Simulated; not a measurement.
System: Cs3Bi, space group Fm-3m (No. 225), 4 atoms in the primitive cell, relaxed with r2SCAN; cubic a = 9.361 Å. Starting point: r2SCAN, built-in PAW set, no spin polarisation, no spin-orbit coupling, 2×2×2 k mesh, 500 eV cutoff, fixed occupations. Many-body step: G0W0 with empty bands 333, screening cutoff 80 eV and frequency treatment contour deformation.

In r2SCAN the smallest gap over these k points is 0.75 eV, with direct gaps of 1.14 eV at Γ, 1.38 eV at X and 2.96 eV at L.

Question: What does G0W0 give?

Answer: Over the k points that were corrected, the smallest gap goes from 0.75 eV in r2SCAN (X to Γ) to 0.92 eV in G0W0 (X to Γ), a change of +0.17 eV (+23 %). Counted from the valence top, the lowest empty level moves by +0.17 eV at Γ, +0.29 eV at X and +0.33 eV at L: a spread of 0.16 eV on a mean of 0.26 eV, so one scissor shift doesn't describe this level. Only two empty levels a point were corrected, so a higher one could drop under them. The quasiparticle weight (renormalisation factor) lies between 0.70 and 0.73 for the top filled and first empty levels.

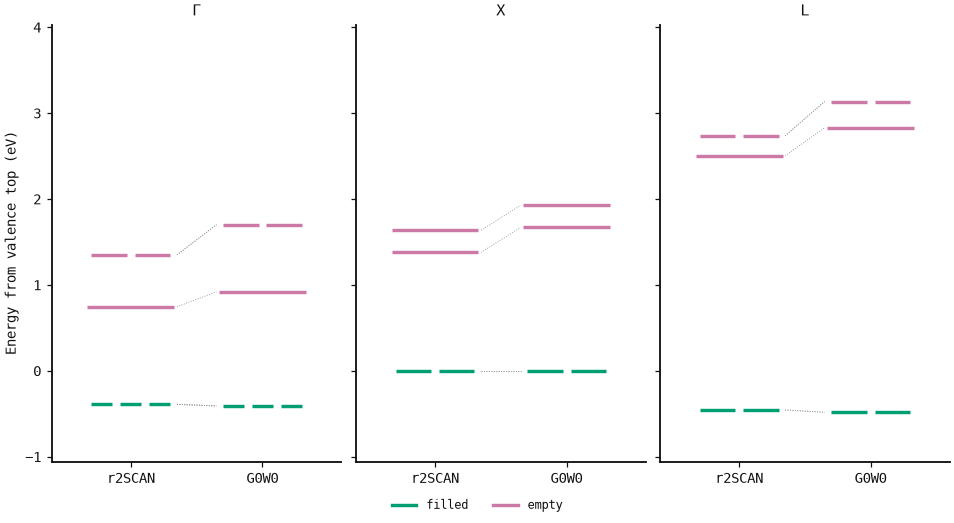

Levels at Γ, X and L in r2SCAN and in G0W0, each set counted from its own valence top. Degenerate partners of corrected states are drawn at the same energy.

| k point | r2SCAN direct gap (eV) | G0W0 direct gap (eV) |
| --- | --- | --- |
| Γ | 1.14 | 1.33 |
| X | 1.38 | 1.67 |
| L | 2.96 | 3.31 |

The k mesh is coarse (spacing up to 0.58 Å⁻¹), so the values aren't converged. The GW screening of so narrow a gap isn't settled on this k mesh. Spin-orbit coupling is left out, which matters for Bi and Cs. The PAW data sets were made with another functional. The cell comes from a database of computed structures, and whether it is the stable form of this composition wasn't checked. Bands, cutoffs and mesh are finite, so these values aren't at the basis limit.

Timing: the run behind this (4 atoms in its input) took 27 s on 2 threads of Arm Neoverse V2, with a peak memory of 1.3 GiB. Launch command: `dft run input.yaml --threads 2 --pin off --max-ram 3686MiB --backend cpu --events-out ev --progress --plain --runs-dir out`. The host was shared, and the program was a development build.
